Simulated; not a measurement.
System: Ti₂Pd (space group I4/mmm).

Method: plane-wave DFT, no spin polarisation; energies at scaled volumes of the given cell, shape and fractions fixed, counted from the fit's minimum, third-order Birch-Murnaghan fit. All runs: no spin polarisation.

```tsv
setting	value
k mesh	12×12×12
occupations	Fermi–Dirac
smearing width	0.05 eV
potentials	built-in PAW
wave cutoff	420 eV
density cutoff	1680 eV
```

Describe the result: the energy against volume, with one curve for each functional. The cases: PBEsol; LDA.

The fitted equilibrium volumes, smallest first, are LDA 15.164, PBEsol 15.640 Å³/atom. The fitted bulk moduli, smallest first, are PBEsol 157.5, LDA 170.2 GPa.

PBEsol:
| volume (Å³/atom) | energy (meV/atom) |
| --- | --- |
| 15.04 | 12.14 |
| 15.36 | 2.55 |
| 15.68 | 0.05 |
| 16.00 | 3.91 |
| 16.32 | 13.47 |
| 16.64 | 28.14 |
| 16.96 | 47.39 |

LDA:
| volume (Å³/atom) | energy (meV/atom) |
| --- | --- |
| 15.04 | 0.55 |
| 15.36 | 1.31 |
| 15.68 | 8.76 |
| 16.00 | 22.20 |
| 16.32 | 40.98 |
| 16.64 | 64.55 |
| 16.96 | 92.37 |

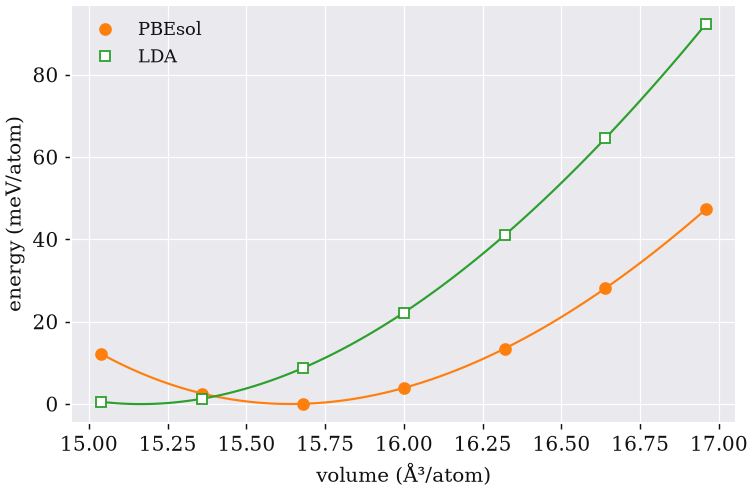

Caveats: the atomic fractions, and in a volume scan the shape, are frozen while scaling, which makes layered, chain and framework solids too stiff.

Wall-clock times with 3 atoms in the input: PBEsol single point (7 runs), 10 to 15 s each; LDA single point (7 runs), 11 to 18 s each; PBEsol equation of state, 79 s; LDA equation of state, 1.7 min. They ran on 2 threads of Intel Xeon at 2.5 GHz (Skylake/Cascade Lake). The times give a sense of scale, and aren't a controlled comparison. The hosts were shared, so the times are rough. The program was a development build.
